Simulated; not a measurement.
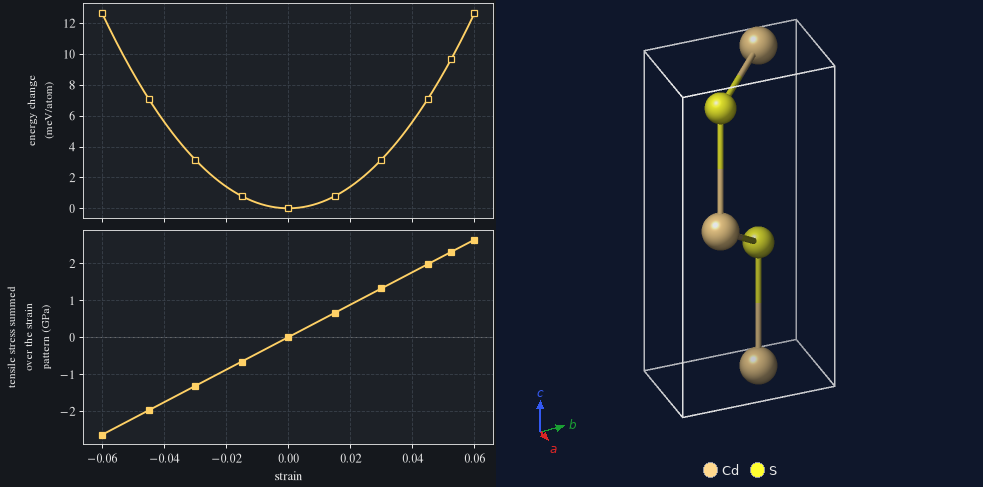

The plot gives the computed energy change and tensile stress summed over the strain pattern against strain for CdS, space group P6_3mc (No. 186). The cell is drawn beside the plot.

Cell as given: a = 4.135 Å, b = 4.135 Å, c = 6.749 Å, α = 90.00°, β = 90.00°, γ = 120.00°; 4 atoms.

Computed with an electronic-structure code: homogeneous strain of a crystal along one Voigt pattern with engineering shear, fractional coordinates fixed, by plane-wave density functional theory with PAW datasets, free energies less that of the undisturbed cell; scalar-relativistic. Level: r2SCAN, no spin polarisation.

- wave cutoff: 500 eV
- k mesh: 12×12×4
- occupations: Gaussian
- smearing width: 0.05 eV
- k shift: (0, 0, 0) (mesh steps)
- start: as given
- strain pattern: (0, 0, 0, 0, 0, 1) (xx yy zz yz xz xy with engineering shear)

The points at strain −0.045, −0.015, 0.03 and 0.06 follow from computed ones by symmetry.

The numbers behind the figure:

```tsv
strain	energy change (meV/atom)	tensile stress summed over the strain pattern (GPa)
-0.0600	12.63	-2.639
-0.0450	7.09	-1.978
-0.0300	3.15	-1.318
-0.0150	0.79	-0.659
0.0000	0.00	0.000
0.0150	0.79	0.659
0.0300	3.15	1.318
0.0450	7.09	1.978
0.0525	9.66	2.308
0.0600	12.63	2.639
```

Keep in mind: reference crystal is not relaxed.

Run times: 6 of the runs behind this (r2SCAN single point; inputs of 4 atoms) took 39 s to 4.4 min of wall time each (median 4 min), on one thread of Arm Neoverse N1 or Arm Neoverse V2. Launch command: `dft run input.yaml --threads 1 --pin off --max-ram 2560MiB --backend cpu --events-out ev --progress --plain --runs-dir out`. The hosts were shared, and the program was a development build.
